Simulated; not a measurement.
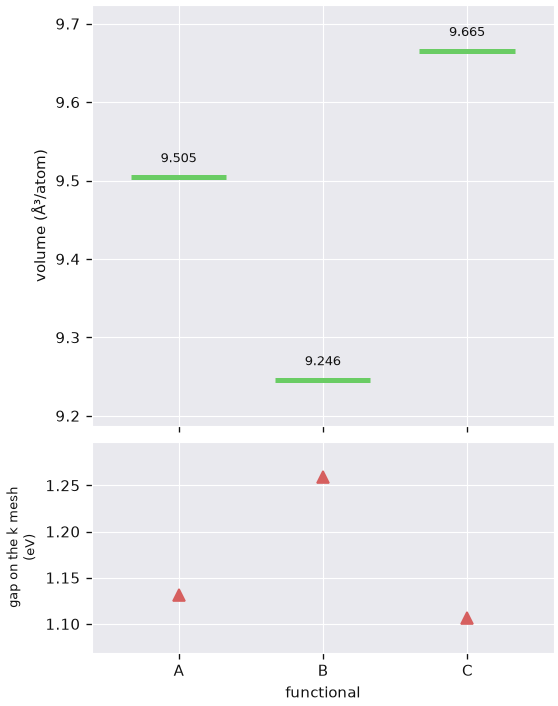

The picture above shows the volume by functional, with the gap on the k mesh below, for WN₂, space group P-6m2 (No. 187). The labels are replaced by letters. In alphabetical order the cases are: LDA; PBE; PBE+D3(BJ).

Structure:
```cif
data_structure
_symmetry_space_group_name_H-M 'P 1'
_symmetry_Int_Tables_number 1
_cell_length_a 2.9164
_cell_length_b 2.9164
_cell_length_c 3.9011
_cell_angle_alpha 90.000
_cell_angle_beta 90.000
_cell_angle_gamma 120.000
_cell_volume 28.74
loop_
_atom_site_label
_atom_site_type_symbol
_atom_site_fract_x
_atom_site_fract_y
_atom_site_fract_z
_atom_site_occupancy
W1 W 0.66667 0.33333 0.50000 1
N1 N 0.00000 0.00000 0.81825 1
N2 N 0.00000 0.00000 0.18175 1
```

How it was computed, with an electronic-structure code: volume and cell lengths of one structure relaxed by several density functionals; plane waves with PAW datasets, Γ-centred k mesh. All runs: no spin polarisation.

- occupations: Gaussian
- smearing width: 0.02 eV

The space group named is that of the starting cell.

### Which letter stands for which functional?

A: PBE+D3(BJ) (9.50 Å³/atom); B: LDA (9.25 Å³/atom); C: PBE (9.67 Å³/atom).

Wall time of the runs with 3 atoms in the input, where recorded: LDA cell relaxation, 61 s; PBE+D3(BJ) cell relaxation, 66 s; PBE cell relaxation, 70 s. They ran on one thread of Intel Xeon at 2.5 GHz (Skylake/Cascade Lake). The times give a sense of scale, and aren't a controlled comparison. The hosts were shared, so the times are rough. The program was a development build.
